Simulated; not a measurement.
LuN

Input file:

```
crystal:
  lattice:
    - [0.0, 2.3343536971, 2.3343536971]
    - [2.3343536971, 0.0, 2.3343536971]
    - [2.3343536971, 2.3343536971, 0.0]
  atoms:
    - { symbol: Lu, position: [0.0, 0.0, 0.0] }
    - { symbol: "N", position: [0.5, 0.5, 0.5] }
hamiltonian:
  xc: hse06
  pseudopotentials: { kind: paw }
kpoints:
  mp_grid: { grid: [6, 6, 6] }
scf:
  occupations: { method: fermi_dirac, width: 0.05 }
output:
  forces: true
  stress: true
  eigenvalues: true
  write_density: true
  write_potential: true
  elf: true
  volumetric_format: npy
```

Below, planes, directions and counts refer to the conventional cell (a = 4.67 Å, b = 4.67 Å, c = 4.67 Å, α = 90.00°, β = 90.00°, γ = 90.00°).

Space group Fm-3m; computed pressure about 12 GPa in this cell.

All numbers below come from Kohn-Sham DFT of a periodic cell, HSE06, built-in PAW.

The density is the valence pseudo-density of a PAW calculation; it isn't the true density close to the nuclei.

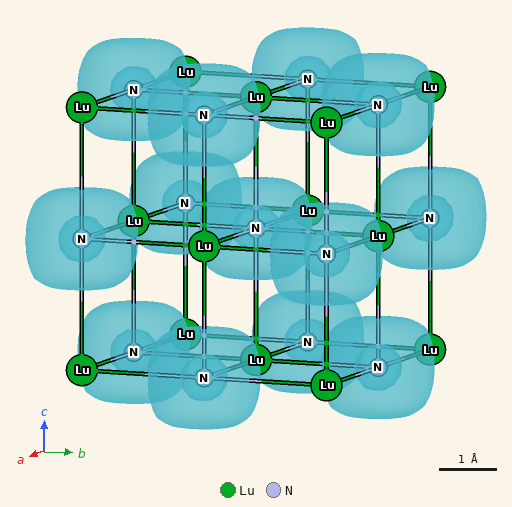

Figure 1. Isosurface of the electron localisation function at 0.65 (cyan), seen slightly off an axis. Only the valence region is drawn (cores and ρ < 0.01 e/Å³ removed). Sticks mark near contacts.

Question: Identify the bonds, lone pairs and shells in this picture.

Answer: The surface consists of four regions wrapped around N (the valence shell of each), counted in one cell of 8 atoms. Regions shared between cells count once. Along the contacts the grid gives the following. Lu–N (2.33 Å): the ELF peaks at about 0.80 in the valence shell of N, 0.7 Å from its nucleus, and drops to about 0.15 between the two atoms: no localised pair shows between them.

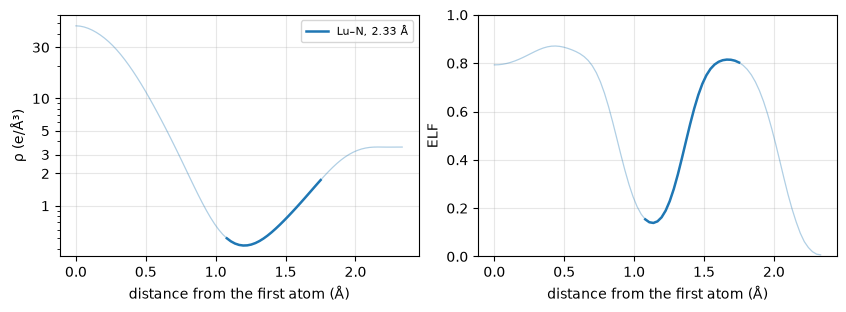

Figure 2. Valence electron density and electron localisation function along straight lines between neighbouring atoms. Thin, pale parts lie inside the atomic spheres.

Question: What can be read from the curves?

Answer: Lu–N (2.33 Å): ρ is about 0.43 e/Å³ halfway; the ELF peaks at about 0.80 in the valence shell of N, 0.7 Å from its nucleus, and drops to about 0.15 between the two atoms: no localised pair shows between them.

Question: Does the calculation make it a metal, or give it a gap?

Answer: It is gapped, with a Kohn–Sham gap of 0.68 eV on the k-point mesh, an upper bound to the gap of this method.

The HSE06 single point behind this (2 atoms in its input) took 23 s (wall time) on one NVIDIA H100 GPU, with 2 threads of AMD EPYC 7R13 (Zen 3). The host was shared, so the time is rough. The program was a development build.
